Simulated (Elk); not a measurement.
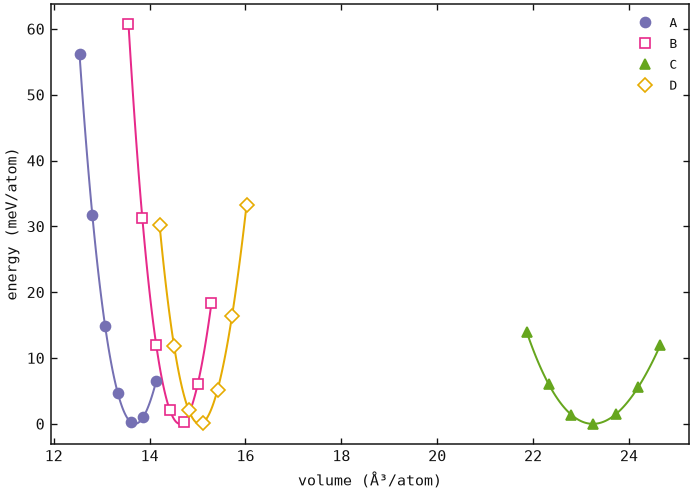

The picture above shows the energy against volume, with one curve for each compound, for CuPd, MgSc, TiRh and TiRu (all in space group Pm-3m (No. 221)). The labels are replaced by letters.

Method: all-electron LAPW DFT, no spin polarisation; energies at scaled volumes of the given cell, shape and fractions fixed, counted from the fit's minimum, third-order Birch-Murnaghan fit (Elk 11.2.3 (patched build)). Level: PBE.

- occupations: Fermi–Dirac
- smearing width: 0.05 eV
- potentials: APW+lo converged

Question: Which letter stands for which compound?

Answer: A: CuPd; B: TiRu; C: MgSc; D: TiRh.

Cost: 4 timed runs behind this (PBE single point; inputs of 2 atoms) took 1.8 to 2.7 min of wall time each, on 4 threads of Arm Neoverse V1 or Arm Neoverse V2. The hosts were shared with other jobs, which can slow a run.
